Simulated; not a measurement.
System: Al2Cu.

Input

```
crystal:
  lattice:
    - [4.105182, 0.0, 0.0]
    - [0.0, 4.105182, 0.0]
    - [0.0, 0.0, 2.891313]
  atoms:
    - { symbol: Al, position: [0.5, 0.0, 0.5] }
    - { symbol: Al, position: [0.0, 0.5, 0.5] }
    - { symbol: Cu, position: [0.0, 0.0, 0.0] }
basis:
  ecutwfc: 520
kpoints:
  mp_grid: { grid: [10, 10, 14] }
hamiltonian:
  xc: pbe
scf:
  occupations: { method: gaussian, width: 0.1 }
output:
  forces: true
  stress: true
  eigenvalues: true
  write_density: true
  write_potential: true
  elf: true
  volumetric_format: npy
relax:
  adjacent_minimum: "off"
  f_tol: 0.01
  max_steps: 60
  cell: { stress_tol: 0.05 }
```

Command:

```sh
dft run input.yaml --threads 1 --pin off --max-ram 2560MiB --backend cpu --events-out ev --progress --plain --runs-dir out
```

Below, planes, directions and counts refer to the conventional cell (a = 4.12 Å, b = 4.12 Å, c = 2.89 Å, α = 90.00°, β = 90.00°, γ = 90.00°).

The fields are those of the relaxed geometry.

Space group P4/mmm; a cell that goes back to a database of computed crystals (as listed there, or changed since), not necessarily the ambient phase; computed without spin polarisation.

All numbers below come from DFT PBE, scalar-relativistic, plane waves, PAW.

Q: What can the converged valence pseudo-density and electron localisation function tell about the bonding?

A: Al–Cu (2.52 Å): the density is about 0.3 e/Å³ at the midpoint; the ELF peaks at about 0.65 between the atoms.

Q: Metal or insulator at this level of theory?

A: It is gapless in this calculation (a metal or semimetal).

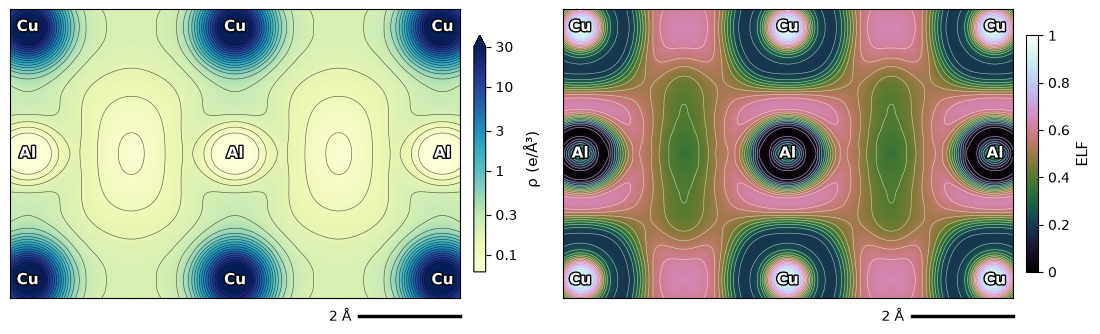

Computed valence pseudo-density and electron localisation function on the (101̄) plane of the conventional cell, in this order. 

The density is the valence pseudo-density of a PAW calculation; it isn't the true density close to the nuclei.

Cost: the PBE cell relaxation behind this (3 atoms in its input) took 27 s on one thread of Intel Xeon Platinum 8488C (Sapphire Rapids), with a peak memory of 0.52 GiB. The host was shared with other jobs. The program was a development build.
